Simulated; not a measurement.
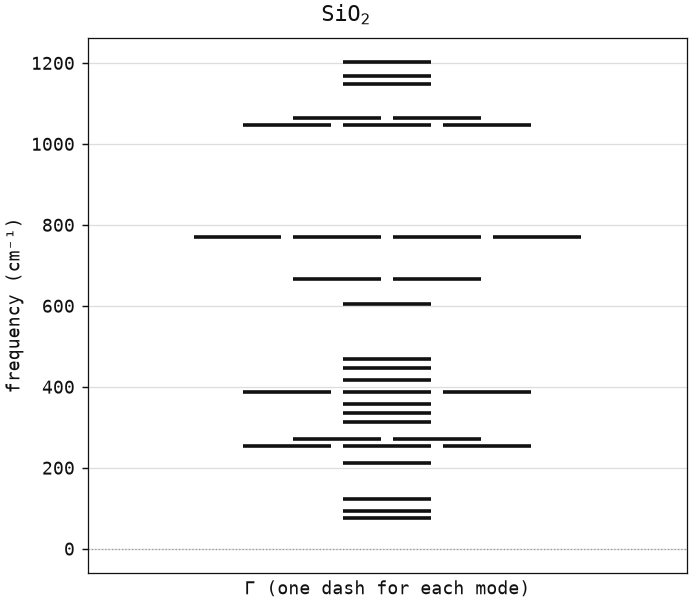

The plot gives the computed zone-centre optical phonon frequencies (the three acoustic modes are left out) for SiO₂, space group Ima2 (No. 46).

The given structure:
```cif
data_structure
_symmetry_space_group_name_H-M 'P 1'
_symmetry_Int_Tables_number 1
_cell_length_a 7.0229
_cell_length_b 7.0229
_cell_length_c 7.0229
_cell_angle_alpha 90.583
_cell_angle_beta 104.824
_cell_angle_gamma 137.220
_cell_volume 216.84
loop_
_atom_site_label
_atom_site_type_symbol
_atom_site_fract_x
_atom_site_fract_y
_atom_site_fract_z
_atom_site_occupancy
Si1 Si 0.84962 0.40721 0.25752 1
Si2 Si 0.14969 0.59210 0.74248 1
Si3 Si 0.84962 0.09210 0.94241 1
Si4 Si 0.14969 0.90721 0.05759 1
O1 O 0.50373 0.23169 0.15404 1
O2 O 0.07765 0.34969 0.84596 1
O3 O 0.50373 0.84969 0.77204 1
O4 O 0.07765 0.73169 0.22796 1
O5 O 0.87743 0.22611 0.15133 1
O6 O 0.07478 0.72611 0.84867 1
O7 O 0.93778 0.43778 0.50000 1
O8 O 0.93778 0.93778 0.00000 1
```

Computed with an electronic-structure code: harmonic phonon frequencies at the zone centre with atoms at rest in the given cell, without the long-range term of polar modes, the three translations left out, imaginary frequencies are negative; plane waves with PAW datasets, Γ-centred k mesh. Level: PBEsol, no spin polarisation.

wave cutoff 420 eV; k mesh 6×6×6; occupations fixed; pressure 0 GPa; phonon method linear response.

What do the frequencies say about stability?

Answer. No frequency is imaginary, so the structure is stable to these displacements (zone-boundary modes weren't tested here).

What is the highest frequency?

Answer. The highest mode lies at 1202.5 cm⁻¹ (without the field of polar modes).

The computed values:

```tsv
frequency (cm⁻¹)
75.9
93.4
123.2
211.9
254.6
255.3
255.6
269.8
279.4
313.2
336.1
357.1
386.7
389.9
393.6
417.0
445.4
469.7
603.4
666.3
675.0
770.0
772.5
778.5
782.1
1047.2
1050.1
1054.9
1064.5
1076.8
1147.6
1168.8
1202.5
```

Cost: the PBEsol phonon run behind this needed 12 min on 4 threads of Arm Neoverse V1, with a peak memory of 4.2 GiB. Launch command: `dft run input.yaml --threads 4 --pin off --max-ram 12288MiB --backend cpu --events-out ev --progress --plain --runs-dir out`. The host was shared, and the program was a development build.
